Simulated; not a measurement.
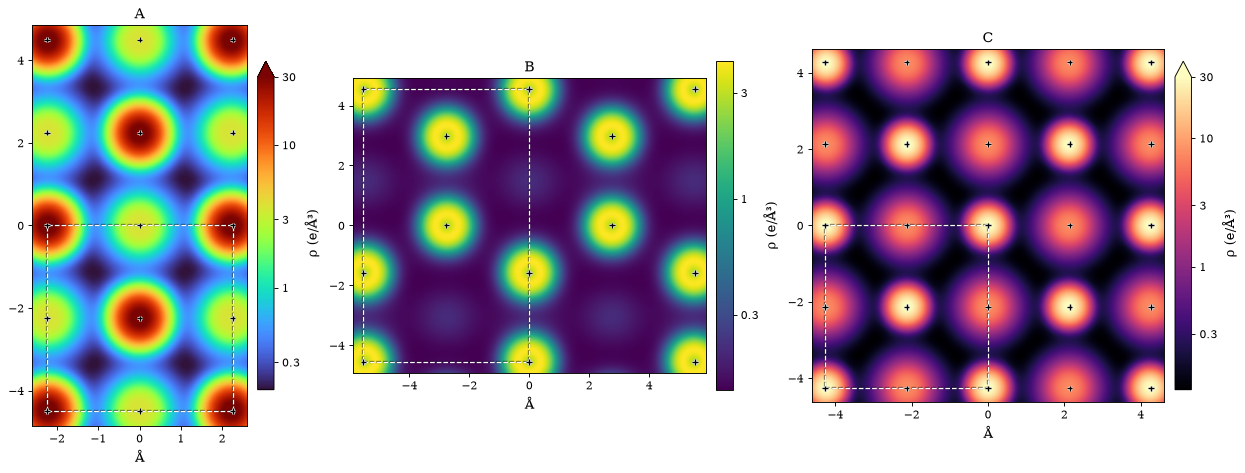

The valence pseudo-density of 3 systems, each on a plane through atoms (crosses mark nuclei in the plane).

These are results of DFT PBEsol, scalar-relativistic, plane waves, PAW, not measurements.

System 1: MgO, the (001) plane of the conventional cell. Space group Fm-3m; computed pressure about −6 GPa in this cell.

```xyz
8
Lattice="4.2703 0.0000 0.0000 0.0000 4.2703 0.0000 0.0000 0.0000 4.2703" Properties=species:S:1:pos:R:3 pbc="T T T"
Mg    0.0000    0.0000    0.0000
Mg    2.1351    2.1351    0.0000
Mg    2.1351    0.0000    2.1351
Mg    0.0000    2.1351    2.1351
O     2.1351    0.0000    0.0000
O     0.0000    2.1351    0.0000
O     0.0000    0.0000    2.1351
O     2.1351    2.1351    2.1351
```

System 2: Zr$_{2}$Rh, the (110) plane of the conventional cell. Space group I4/mcm; computed without spin polarisation.

```xyz
12
Lattice="6.4518 0.0000 0.0000 0.0000 6.4518 0.0000 0.0000 0.0000 5.5340" Properties=species:S:1:pos:R:3 pbc="T T T"
Zr    1.0562    4.2821    0.0000
Zr    4.2821    1.0562    2.7670
Zr    2.1698    1.0562    0.0000
Zr    5.3957    4.2821    2.7670
Zr    5.3957    2.1698    0.0000
Zr    2.1698    5.3957    2.7670
Zr    1.0562    2.1698    2.7670
Zr    4.2821    5.3957    0.0000
Rh    0.0000    0.0000    1.3835
Rh    3.2259    3.2259    4.1505
Rh    0.0000    0.0000    4.1505
Rh    3.2259    3.2259    1.3835
```

System 3: HfN, the (001) plane of the conventional cell. Space group Fm-3m; a structure from a database of computed crystals, not necessarily the ambient phase; computed without spin polarisation.

Match each panel to its system.

Answer. Panel A is system 3, HfN: the plane holds Hf and N. Hf–N (2.25 Å): the density is about 0.53 e/Å³ at the midpoint. Panel B is system 2, Zr$_{2}$Rh: the plane holds Zr. Zr–Zr (2.99 Å): ρ at the midpoint is about 0.21 e/Å³. Panel C is system 1, MgO: the plane holds Mg and O. Mg–O (2.14 Å): ρ at the midpoint is about 0.32 e/Å³.

Wall time of the runs: PBEsol cell relaxation (2 atoms), 22 s; PBEsol single point (2 runs, 2 to 6 atoms), 1.1 s to 1.8 min each. They ran on one thread of Arm Neoverse V1 or Arm Neoverse V2. Launch command: `dft run input.yaml --threads 1 --pin off --max-ram 2560MiB --backend cpu --events-out ev --progress --plain --runs-dir out`. Each time covers all that its run computed. The hosts were shared, and the program was a development build.
